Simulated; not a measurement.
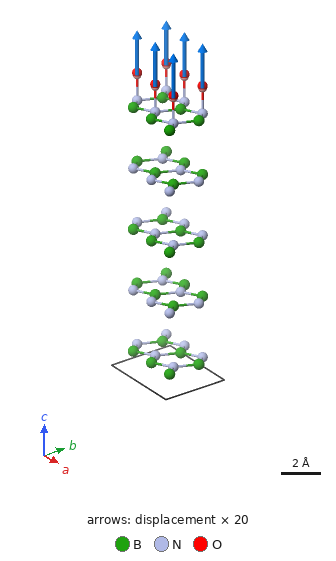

This is a constrained relaxation of a slab of composition B$_{5}$N$_{5}$O. The starting structure is drawn faded, the final one solid; blue arrows show the displacements, 20 times their true length.

Style: ball-and-stick. Shown: the 3 × 2 repeat of the cell, outlined in the plane, without the vacuum, slightly off an axis.

10 atoms are held fixed.

All numbers below come from an electronic-structure code, DFT PBE+D3(BJ), scalar-relativistic, plane waves, PAW; settings changed.

The input:
```yaml
crystal:
  lattice:
    - [2.5064382241, 0.0, 0.0]
    - [-1.253219112, 2.1706391751, 0.0]
    - [0.0, 0.0, 32.2336900623]
  atoms:
    - { symbol: B, position: [0.6666666667, 0.3333333333, 0.2636992533] }
    - { symbol: "N", position: [0.3333333333, 0.6666666667, 0.2636992533] }
    - { symbol: B, position: [0.3333333333, 0.6666666667, 0.3663379059] }
    - { symbol: "N", position: [0.6666666667, 0.3333333333, 0.3663379059] }
    - { symbol: B, position: [0.6666666667, 0.3333333333, 0.4689765584] }
    - { symbol: "N", position: [0.3333333333, 0.6666666667, 0.4689765584] }
    - { symbol: B, position: [0.3333333333, 0.6666666667, 0.571615211] }
    - { symbol: "N", position: [0.6666666667, 0.3333333333, 0.571615211] }
    - { symbol: B, position: [0.6666666667, 0.3333333333, 0.6742538636] }
    - { symbol: "N", position: [0.3333333333, 0.6666666667, 0.6742538636] }
    - { symbol: O, position: [1.3333333333, 0.6666666667, 0.7170662129], spin: 2.0 }
basis:
  ecutwfc: 420
kpoints:
  mp_grid: { grid: [12, 12, 1], shift: [0.5, 0.5, 0.0] }
hamiltonian:
  xc: pbe
  dispersion: d3bj
scf:
  occupations: { method: gaussian, width: 0.05 }
output:
  forces: true
  eigenvalues: true
magnetization:
  spin_polarized: true
relax:
  adjacent_minimum: "off"
  f_tol: 0.02
  max_steps: 25
  constraints: [{ sites: [0, 1, 2, 3, 4, 5, 6, 7, 8, 9] }, { site: 10, fix: xy }]
efield:
  axis: 3
  dipole_correction: true
  ramp_width: 0.04
```

Command:
```bash
dft run input.yaml --threads 2 --pin off --max-ram 5120MiB --backend cpu --events-out ev --progress --plain --runs-dir out
```

Q: What did the optimiser do to the structure, and how much energy did it gain?

A: Over 3 accepted moves (4 points after the start) the energy falls by 0.203 eV per cell of the calculation. The largest force component left free by the constraints goes from 3.8 to 0.019 eV/Å. 1 step only repeated the SCF at the same geometry. The largest move is that of O11, 0.12 Å along the normal (+c). N and B stay in place. The lattice vectors keep their values. Near-neighbour distances that change, for instance: N10–O11 1.380 → 1.501 Å. The program noted that the starting moments weren't kept. Cost: 2.5 min on 2 threads of AMD EPYC 7R43 64-Core Processor (Zen 3), on a shared host, peak memory 0.75 GiB.
